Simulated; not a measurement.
ZrPt3. A set of calculations on one system.

Space group Pm-3m.

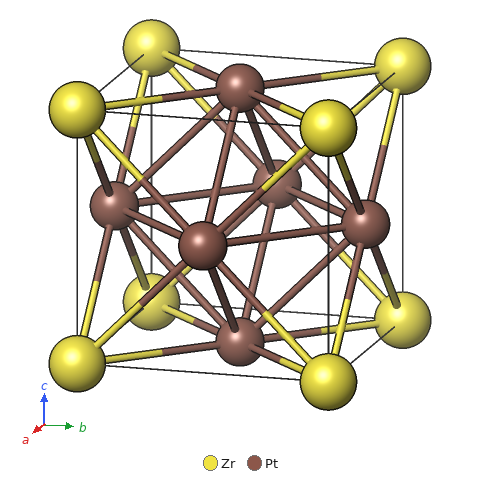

The conventional cell.

```yaml
crystal:
  lattice:
    - [3.99000, 0.00000, 0.00000]
    - [0.00000, 3.99000, 0.00000]
    - [0.00000, 0.00000, 3.99000]
  atoms:
    - { symbol: Zr, position: [0.00000, 0.00000, 0.00000] }
    - { symbol: Pt, position: [0.00000, 0.50000, 0.50000] }
    - { symbol: Pt, position: [0.50000, 0.00000, 0.50000] }
    - { symbol: Pt, position: [0.50000, 0.50000, 0.00000] }
```

All numbers below come from DFT PBEsol, scalar-relativistic, plane waves, PAW.

Core electrons are frozen (PAW), so the maps are meaningful between the atoms, not at the nuclei.

## 1. Bonding charge

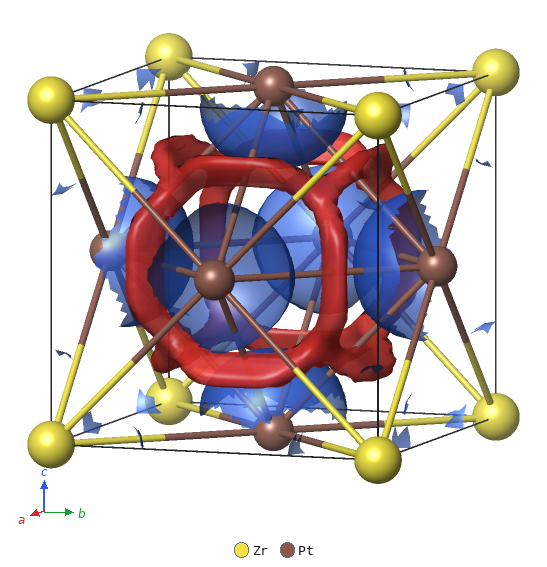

*Bonding charge density, ρ(crystal) − Σ ρ(neutral atoms): red surfaces at +0.05 and blue ones at −0.05 e/Å³, in the conventional cell seen slightly off an axis (the regions close to the nuclei are left out). Cores are masked to 1.0 Å (Zr) and 0.9 Å (Pt).*

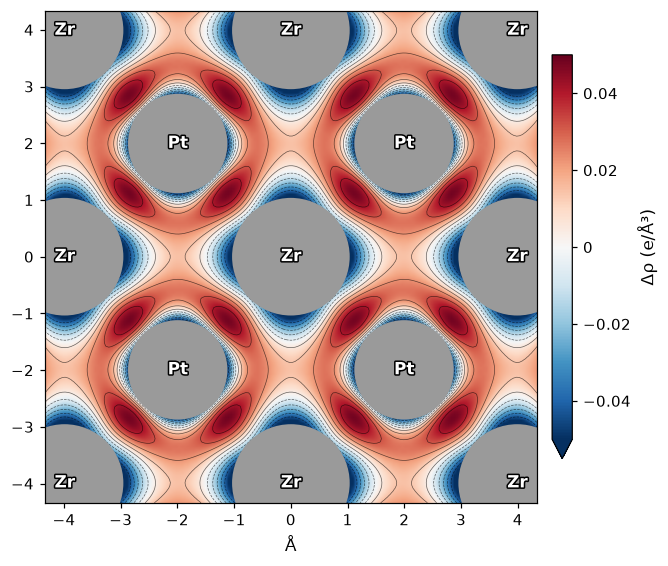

The same field as a map on the (100) plane of the conventional cell, with grey discs over the atomic cores.

Question: Read the map: where is density gained and where lost?

Answer: Pt–Pt (2.82 Å): Δρ is +0.05 e/Å³ at the midpoint (this contact isn't in the plane drawn).
- Pt–Zr (2.82 Å): Δρ is +0.04 e/Å³ at the midpoint.
- Over the whole cell, outside the masked cores, the largest gain, 0.05 e/Å³, lies 1.4 Å from a platinum nucleus, and the largest loss lies at the edge of the masked core of Pt.
- The rearranged charge, half the integral of |Δρ|, is about 0.31 e an atom.
- Bader charges: Zr +1.83 and Pt −0.61 e. Among metals such charges hang on how the charge between the atoms is shared out.

## 2. One group of states

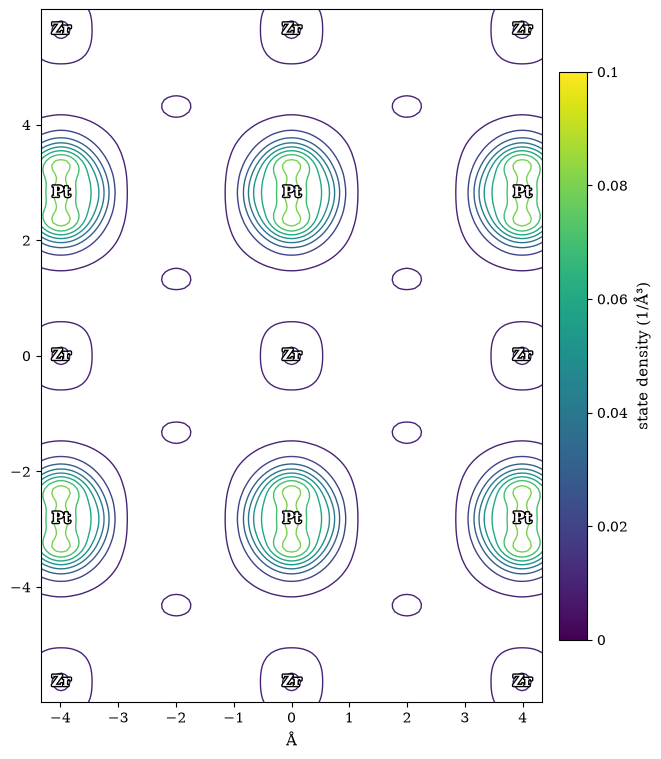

Density of the Kohn–Sham states from −6.8 to −3.4 eV about the Fermi level (the middle third of the occupied valence band), scaled to one electron a cell: a map on the (110) plane of the conventional cell.

Question: Which atoms and orbitals make up these states?

Answer: Projected on a minimal set of atomic orbitals (Löwdin), they are Pt 5d (85 %) and Zr 4d (10 %). In space (atomic cells sized by Bader volumes) the density divides as Pt about 90 % and Zr about 10 %.

## 3. Moving an atom

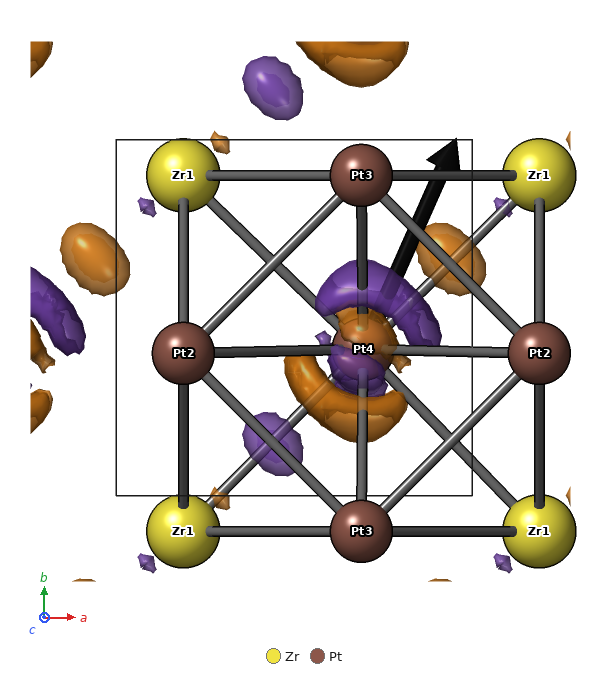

Pt4 was moved by 0.05 Å roughly along [1 2 0] in the axes of the cell drawn (arrow, not to scale). Change of the density less the rigid motion of the neutral atom's own density: orange surfaces at +0.008 and purple ones at −0.008 e/Å³, in the cell of the calculation (origin moved) seen along the c axis.

Question: How do the electrons respond beyond following the atom?

Answer: About 0.05 e is rearranged in the cell. Outside the cores the largest gain lies at the edge of the masked core of Pt, and the largest loss lies there too, on other sides.

Question: How much does the computed force on the atom change?

Answer: The force on it changes by 0.49 eV/Å along the move, against it: a stiffness of about 9.9 eV/Å² for this sublattice shift.

## 4. Change of volume

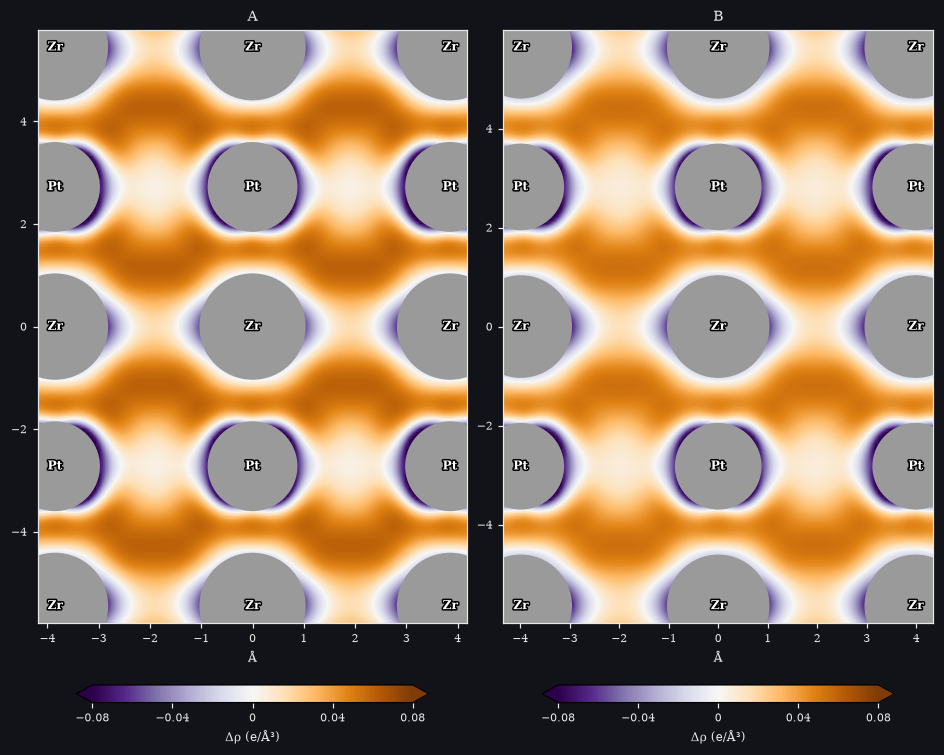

ZrPt3: deformation density on the (110) plane of the conventional cell at two volumes, with the same fractional coordinates and one colour scale. Grey discs cover the cores. Panel A has 90 % of the volume of panel B.

Question: What changes between the database cell and the scaled one?

Answer: From B to A, Pt–Zr goes from 2.82 to 2.72 Å, and Δρ at its midpoint from +0.040 to +0.044 e/Å³.
The pressure is 1 GPa in B and 36 GPa in A.
The rearranged charge is 0.31 e an atom in B and 0.30 e in A.

## 5. Putting it together

The two pressures give a mean stiffness −ΔP/Δln V of about 331 GPa over this range, with the atoms held at their fractional positions.

Run times: 36 s (base cell), 13 s (state densities), 2.5 min (moved atom) and 37 s (scaled cell), on 1 thread of Arm Neoverse N1, with other jobs on the host.
